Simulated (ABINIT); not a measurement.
System: a single 1H layer of MoTe₂, 3 atoms in the cell.

```cif
data_structure
_symmetry_space_group_name_H-M 'P 1'
_symmetry_Int_Tables_number 1
_cell_length_a 3.5602
_cell_length_b 3.5602
_cell_length_c 17.5241
_cell_angle_alpha 90.000
_cell_angle_beta 90.000
_cell_angle_gamma 120.000
_cell_volume 192.36
loop_
_atom_site_label
_atom_site_type_symbol
_atom_site_fract_x
_atom_site_fract_y
_atom_site_fract_z
_atom_site_occupancy
Te1 Te 0.33333 0.66667 0.10214 1
Te2 Te 0.33333 0.66667 0.89786 1
Mo1 Mo 0.00000 0.00000 0.00000 1
```

Method: LDA, JTH PAW LDA v2.0, no spin polarisation, no spin-orbit coupling, 9×9×2 k mesh, 408 eV cutoff, Fermi-Dirac smearing of 0.05 eV (ABINIT 10.8.3 (patched build)).

What will the band structure and density of states look like? The path is Γ–M–K–Γ.

The material is gapped. The gap along this path is 1.04 eV and direct: both edges lie at K. The top valence level at K is a single band, not degenerate (spin aside). The direct gaps are 1.04 eV at K and 1.76 eV at M. Within the window shown, the tallest peak of the filled states lies 1.5 eV under the valence-band top, at about 4.3 states per eV and cell.

Spin-orbit coupling is left out, which matters for Te and Mo. The measured monolayer has a direct gap at K; the cell width and spin-orbit coupling decide how near Γ comes to the top. LDA, GGA and most meta-GGA functionals understate gaps.

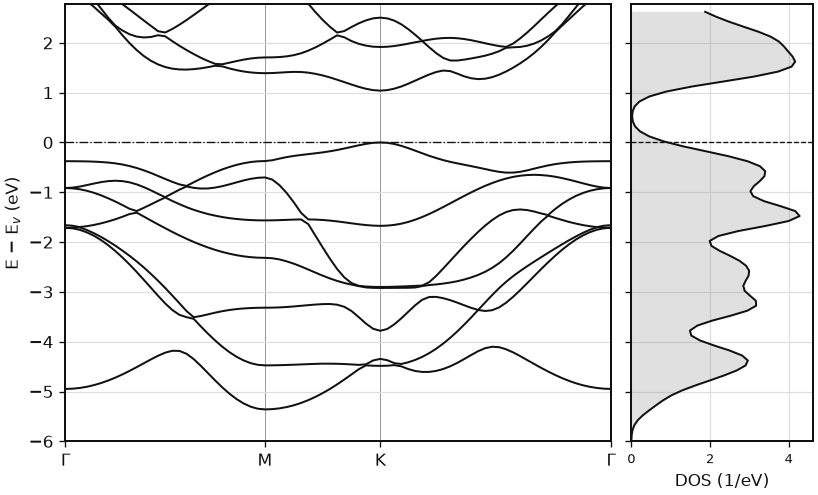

Band structure and density of states. Energies are counted from the top of the valence band. The DOS curve is built from the levels of the k mesh with Gaussians 0.55 eV wide, which also blur the band edges; ripples of that width can come from the mesh.

Timing: a run of the LDA band structure behind this (3 atoms in its input) needed 6.1 min (wall time) on one thread of AMD EPYC 7R43 (Zen 3). The command was `abinit run.abi > log 2>&1`. The host was shared with other jobs, which can slow a run.
